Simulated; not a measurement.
# Calculations on Al$_{6}$As$_{6}$H and related structures

### Relaxation

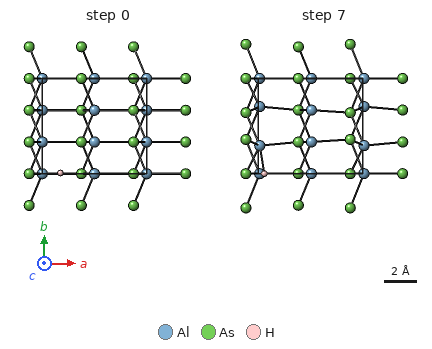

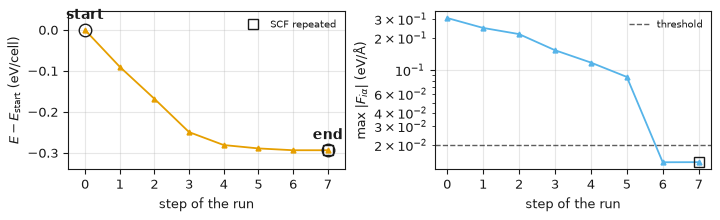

First and last geometry of a relaxation of a defect cell of composition Al6As6H, with the history of the run. The picture is a ball-and-stick view of the cell of the calculation, seen along the c axis.

Case: H interstitial, charge +0, atoms relaxed.

The calculation used DFT PBE, scalar-relativistic, plane waves, PAW.

Input
```yaml
crystal:
  lattice:
    - [0.0, 0.0, 6.6411715153]
    - [6.0624807897, -3.5001749159, 0.0]
    - [0.0, 7.0003498318, 0.0]
  atoms:
    - { symbol: Al, position: [0.0006951204, 0.0, 0.3333333333] }
    - { symbol: Al, position: [0.0006951204, 0.6666666667, 0.6666666667] }
    - { symbol: Al, position: [0.0006951204, 0.3333333333, 1.0] }
    - { symbol: Al, position: [0.5006951204, 0.3333333333, 0.3333333333] }
    - { symbol: Al, position: [0.5006951204, 0.0, 0.6666666667] }
    - { symbol: Al, position: [0.5006951204, 0.6666666667, 1.0] }
    - { symbol: As, position: [0.3753048796, 0.0, 0.3333333333] }
    - { symbol: As, position: [0.3753048796, 0.6666666667, 0.6666666667] }
    - { symbol: As, position: [0.3753048796, 0.3333333333, 1.0] }
    - { symbol: As, position: [0.8753048796, 0.3333333333, 0.3333333333] }
    - { symbol: As, position: [0.8753048796, 0.0, 0.6666666667] }
    - { symbol: As, position: [0.8753048796, 0.6666666667, 1.0] }
    - { symbol: H, position: [0.1746068392, 0.00782763, -0.0105575318], spin: 1.0 }
basis:
  ecutwfc: 420
  xc_grid: 2
kpoints:
  mp_grid: { grid: [2, 3, 3], shift: [0.5, 0.0, 0.0] }
hamiltonian:
  xc: pbe
scf:
  occupations: { method: gaussian, width: 0.02 }
output:
  forces: true
  stress: false
  eigenvalues: true
  populations: true
  write_density: true
  write_potential: true
  elf: true
  volumetric_format: npy
magnetization:
  spin_polarized: true
relax:
  adjacent_minimum: "off"
  f_tol: 0.02
  max_steps: 60
```

Command:
```bash
dft run input.yaml --threads 4 --pin off --max-ram 10240MiB --backend cpu --events-out ev --progress --plain --runs-dir out
```

What do the curves and the structures tell?

It converged. The atom that moves furthest is H13 (0.78 Å roughly along −a). Largest moves by element: H 0.78 Å, Al 0.28 Å, As 0.19 Å. The lattice vectors keep their values. Some distances before and after: Al2–H13 2.597 → 2.086 Å, Al3–H13 2.523 → 2.076 Å, Al3–As12 2.478 → 2.576 Å, Al1–As11 2.478 → 2.566 Å. Among the angles between lasting bonds that change: Al1–As12–Al2 109.3° → 92.5°, As10–Al1–As12 109.3° → 122.6°, As11–Al2–As12 109.3° → 122.5°. After 6 accepted moves (7 points after the start) the energy has fallen by 0.293 eV per cell of the calculation. The largest force component goes from 0.31 to 0.014 eV/Å. 1 step only repeated the SCF at the same geometry.

Limits of the set-up: the k-point mesh may be coarse for a cell with partly filled bands; the periodic images lie only 6.6 Å apart, so the values are limited by the cell's size.

### Relaxation

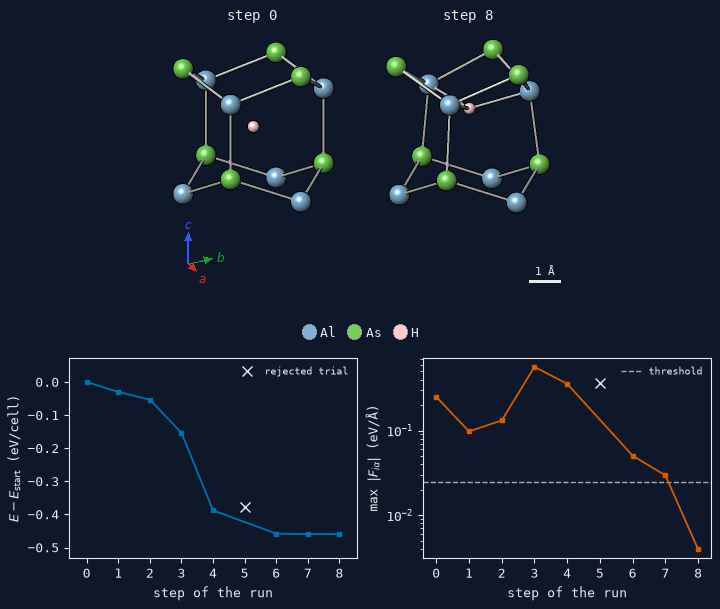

First and last geometry of a relaxation of a defect cell of composition Al36As36H (coarse preliminary run), with the history of the run. A ball-and-stick model of the atoms within 4.2 Å of the atom that moves most (axes of the cell of the calculation (origin shifted)), seen slightly off an axis.

Case: H interstitial, charge +0, atoms relaxed at the host's cell.

The calculation used an electronic-structure code, DFT PBE, scalar-relativistic, plane waves, PAW. Set-up: plane-wave cutoff 420 eV; k-point mesh 1 × 1 × 1; occupations gaussian; smearing width 0.01 eV; collinear spin; atoms relaxed in a fixed cell; force threshold 0.025 eV/Å; at most 45 steps.

What do the curves and the structures tell?

It converged. The atom that moves furthest is the H atom (0.60 Å along +c). By element the largest moves are H 0.60 Å, Al 0.34 Å, As 0.14 Å. The cell stays as it was. Near-neighbour distances that change, for instance: Al–H 2.615 → 2.065 Å, Al–As 2.488 → 2.465 Å. After 7 accepted moves (8 points after the start) the energy has fallen by 0.460 eV per cell of the calculation. The largest force component goes from 0.25 to 0.004 eV/Å. The line search rejected the trial step at point 5 of the run, counted from 0. Cost: 5.2 min on 4 threads of Oxide Virtual Turin-like Processor (Zen 5), with other jobs on the host, peak memory 3.7 GiB.

Limits of the set-up: the k-point mesh may be coarse for a cell with partly filled bands.

### Path

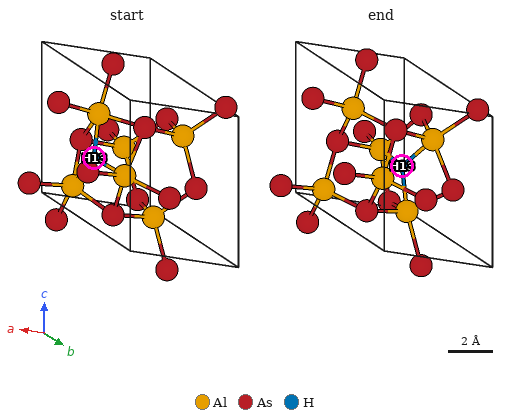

The two relaxed end points of a path for a defect cell of composition Al6As6H (13 atoms in the cell). A ball-and-stick model of the simulation cell (origin moved), seen from a free direction. The moving atom is ringed, with any periodic copies. Bonds to atoms that aren't drawn are left out.

Level of theory: DFT PBE, scalar-relativistic, plane waves, PAW.

Input file:
```yaml
crystal:
  lattice:
    - [0.0, 0.0, 6.6411715153]
    - [6.0624807897, -3.5001749159, 0.0]
    - [0.0, 7.0003498318, 0.0]
  atoms:
    - { symbol: Al, position: [0.003691761, -0.0003613872, 0.2965361675] }
    - { symbol: Al, position: [0.0046000353, 0.7043257332, 0.7047313999] }
    - { symbol: Al, position: [0.0053725053, 0.2943398717, 1.0000472995] }
    - { symbol: Al, position: [0.5007079692, 0.3335319501, 0.3336030532] }
    - { symbol: Al, position: [0.5001021525, -9.15494e-05, 0.6659968934] }
    - { symbol: Al, position: [0.5007741733, 0.6667982459, 0.9999527005] }
    - { symbol: As, position: [0.3747048434, 9.15494e-05, 0.3317301868] }
    - { symbol: As, position: [0.3752920308, 0.6680070034, 0.6677968087] }
    - { symbol: As, position: [0.3759822087, 0.3320849043, 0.9999037294] }
    - { symbol: As, position: [0.8725037681, 0.3588397488, 0.3593702201] }
    - { symbol: As, position: [0.871861481, -0.0003676811, 0.6410906791] }
    - { symbol: As, position: [0.8727859913, 0.6401993337, 1.0001619863] }
    - { symbol: H, position: [0.0487001048, 0.0001786656, -0.0010048108], spin: 0.2 }
basis:
  ecutwfc: 420
  xc_grid: 2
kpoints:
  mp_grid: { grid: [2, 3, 3], shift: [0.5, 0.0, 0.0] }
hamiltonian:
  xc: pbe
scf:
  occupations: { method: gaussian, width: 0.02 }
output:
  forces: true
magnetization:
  spin_polarized: true
neb:
  images: 5
  f_tol: 0.05
  max_iterations: 70
  order_check: false
  final_atoms:
    - { symbol: Al, position: [0.0007079692, -7.11031e-05, 0.3335319501] }
    - { symbol: Al, position: [0.0007741733, 0.6668455454, 0.6667982459] }
    - { symbol: Al, position: [0.0001021525, 0.3339115572, 0.9999084506] }
    - { symbol: Al, position: [0.5053725053, 0.2942925723, 0.2943398717] }
    - { symbol: Al, position: [0.5046000353, -0.0004056666, 0.7043257332] }
    - { symbol: Al, position: [0.503691761, 0.7031024453, 0.9996386128] }
    - { symbol: As, position: [0.3725037681, -0.0005304713, 0.3588397488] }
    - { symbol: As, position: [0.3727859913, 0.6400373474, 0.6401993337] }
    - { symbol: As, position: [0.371861481, 0.3585416398, 0.9996323189] }
    - { symbol: As, position: [0.8759822087, 0.3321811749, 0.3320849043] }
    - { symbol: As, position: [0.8752920308, 0.0002101947, 0.6680070034] }
    - { symbol: As, position: [0.8747048434, 0.6683613626, 1.0000915494] }
    - { symbol: H, position: [-0.4512998952, 0.0011834764, 0.0001786656] }
```

Launched with:
```bash
dft run input.yaml --threads 4 --pin off --max-ram 10240MiB --backend cpu --events-out ev --progress --plain --runs-dir out
```

Question: Predict the minimum-energy path and its barrier.

Answer: The barrier is about 0.36 eV in both directions, with image 3 at the top; the ends have the same energy. The H atom travels furthest, 3.32 Å from end to end, along −a, on a straight line. At the highest image its nearest neighbour (As) is 2.37 Å away, against 2.08 Å at the start, and the surrounding atoms stand up to 0.11 Å off the mean of their end positions. The band is converged.

Energies of the converged images:

```json
{"image": "0", "path (Å)": "0.00", "E (eV)": "0.000"}
{"image": "1", "path (Å)": "0.55", "E (eV)": "0.052"}
{"image": "2", "path (Å)": "1.10", "E (eV)": "0.276"}
{"image": "3", "path (Å)": "1.65", "E (eV)": "0.361"}
{"image": "4", "path (Å)": "2.23", "E (eV)": "0.308"}
{"image": "5", "path (Å)": "2.80", "E (eV)": "0.135"}
{"image": "6", "path (Å)": "3.38", "E (eV)": "0.000"}
```

The geometry at the top of the path:

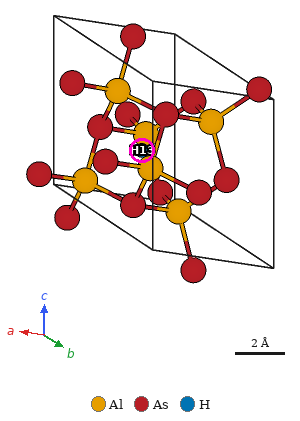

Limits of the set-up: the k-point mesh may be coarse for a cell with partly filled bands; the periodic images lie only 6.6 Å apart, so the values are limited by the cell's size.
